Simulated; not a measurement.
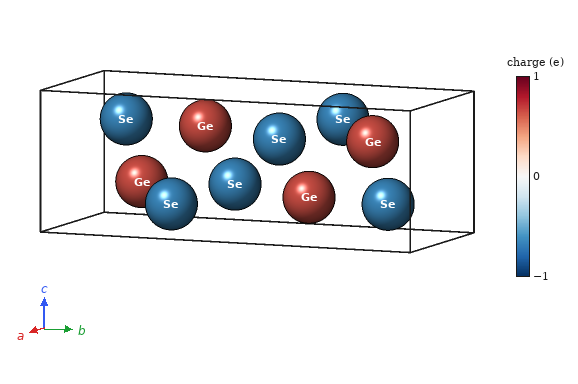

An orthographic spheres-only view of the structure, slightly off an axis. The lines enclose the simulation cell; boundary atoms appear with their images. The atoms of this GeSe cell are coloured by their Bader charge.

Setup: DFT, PAW plane waves, PBE; a plane-wave cutoff of 420 eV, 6×3×7 k-mesh, Methfessel-Paxton smearing of 0.17 eV, no spin polarisation.

What do the colours say about charge transfer?

Most positive: Ge; most negative: Se. Charges: about Ge +0.6 e; Se -0.6 e.

Shown is a structure as deposited in the Crystallography Open Database, scaled to 98.0 % of the listed volume, as it stood before any relaxation. A calculation with the program used it as input.

The run behind this (8 atoms in its input) took 95 s (wall time) on one thread (processor not recorded). The program was a development build.
